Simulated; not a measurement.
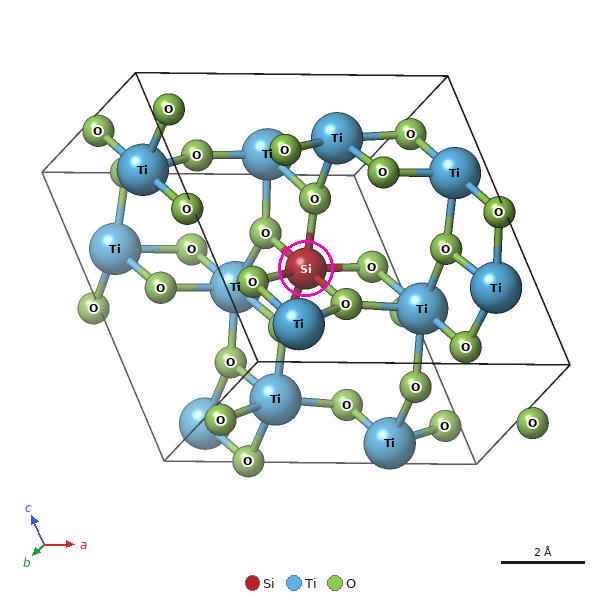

A ball-and-stick rendering, viewed from a general direction. The outline marks the supercell. The host is TiO2, in a cell of 30 sites, and the cell is neutral. A ring marks the defect's site.

Where does the cell differ from the host, and how?

Silicon on a titanium site (a substitutional impurity). It is bonded to six O in a distorted octahedral arrangement at about 1.8 Å. Some metal-metal contacts may not be counted.

The atoms were relaxed in the host's cell with DFT PBEsol, scalar-relativistic, plane waves, PAW.

The PBEsol relaxation behind this (30 atoms in its input) needed 28 s on 8 threads of Arm Neoverse V2, with a peak memory of 1.1 GiB. The machine was shared, so the time is rough. The program was a development build.
